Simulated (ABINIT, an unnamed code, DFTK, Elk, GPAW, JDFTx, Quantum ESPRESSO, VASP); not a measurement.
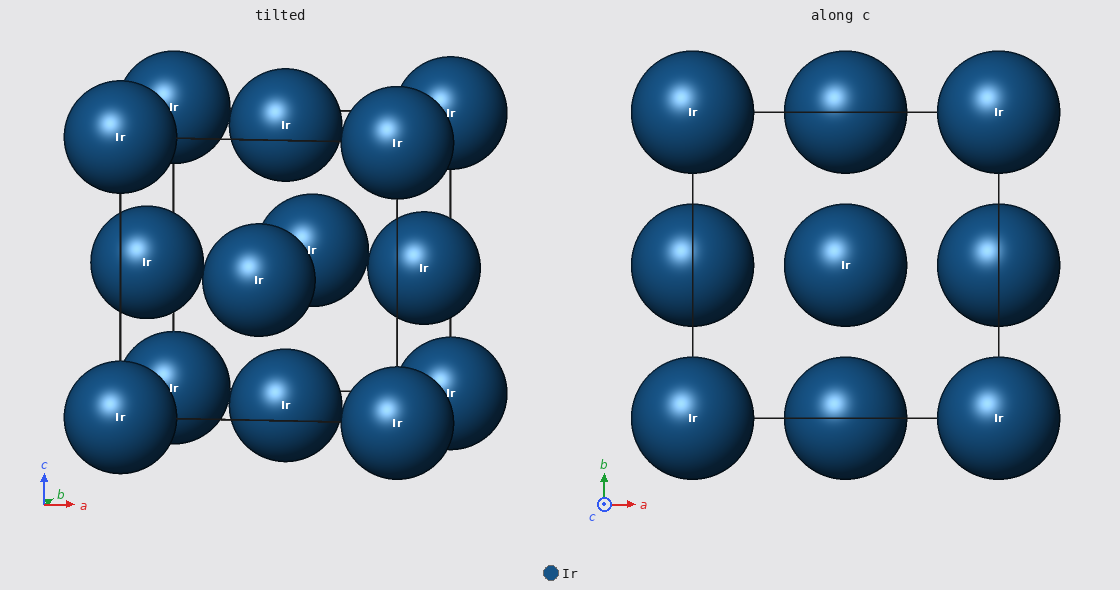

Ir, face-centred cubic (Cu type), space group Fm-3m (No. 225), a = 3.831 Å, b = 3.831 Å, c = 3.831 Å, α = 90.00°, β = 90.00°, γ = 90.00° (14.06 Å³/atom). Spheres-only drawing of the structure, looking slightly off an axis and along the c axis. One conventional unit cell is framed, with atoms on its boundary repeated. The cell is a measured structure from the Crystallography Open Database.

The cell was scaled uniformly, at fixed shape and fractional positions, in eight programs or potential sets. Alike in all runs: functional PBE; k mesh 12 × 12 × 12 on the run's cell of 1 atom; occupations fermi-dirac, width 0.05 eV; no spin polarisation; no spin-orbit coupling.

Energies from DFTK (PseudoDojo 0.4.1 standard):

| volume (Å³/atom) | E − E(lowest point) (meV/atom) |
| --- | --- |
| 13.215 | 138.05 |
| 13.496 | 78.63 |
| 13.778 | 37.10 |
| 14.059 | 11.48 |
| 14.340 | 0.00 |
| 14.621 | 1.09 |
| 14.902 | 13.35 |

**Fit a third-order Birch-Murnaghan equation of state to these points.**

V0 = 14.45 Å³/atom (a0 = 3.867 Å), B0 = 351 GPa and B0′ = 5.0. V0 lies 2.8 % above the volume of the cell as given.

The same fit in all programs:

| program | V0 (Å³/atom) | a0 (Å) | B0 (GPa) | B0′ |
| --- | --- | --- | --- | --- |
| DFTK (PseudoDojo 0.4.1 standard) | 14.45 | 3.867 | 351 | 5.0 |
| Quantum ESPRESSO (SSSP 1.3 efficiency) | 14.49 | 3.870 | 348 | 5.1 |
| GPAW (PAW data 1.2.1) | 14.44 | 3.866 | 350 | 5.1 |
| VASP (PBE potentials, release 64 Ir) | 14.51 | 3.871 | 350 | 5.1 |
| Elk (all-electron) | 14.48 | 3.869 | 349 | 5.0 |
| ABINIT (JTH PAW PBE v2.0) | 14.47 | 3.868 | 347 | 5.6 |
| unnamed code (unnamed-code PAW soft_1) | 14.48 | 3.869 | 349 | 5.1 |
| JDFTx (PseudoDojo 0.5 standard) | ? | ? | ? | ? |

**What does JDFTx (PseudoDojo 0.5 standard) give?**

V0 = 14.46 Å³/atom, a0 = 3.867 Å, B0 = 350 GPa and B0′ = 5.0. The other rows span 14.44 to 14.51 Å³/atom and 347 to 351 GPa.

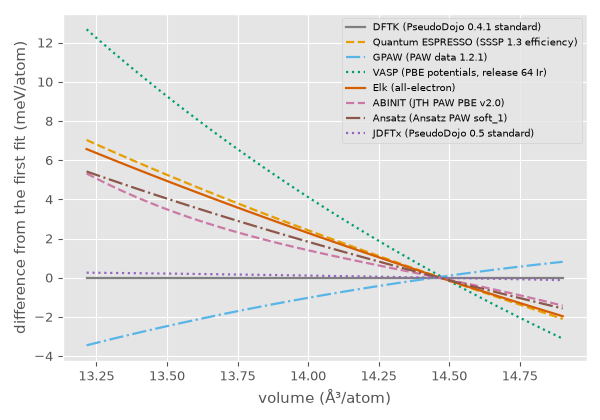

Each fitted curve, counted from its own minimum, less that of DFTK (PseudoDojo 0.4.1 standard). With one functional throughout, the spread comes from potentials, basis sets and numerical settings; B0′ is uncertain by a few tenths over so narrow a range.

Caveat: spin-orbit coupling is left out, which matters for Ir, if less for volumes and forces than for levels.

Wall-clock: PBE equation of state in the unnamed code, 5.6 s on one thread. The hosts were shared, and the unnamed code was a development build. The version of Quantum ESPRESSO was 7.5.
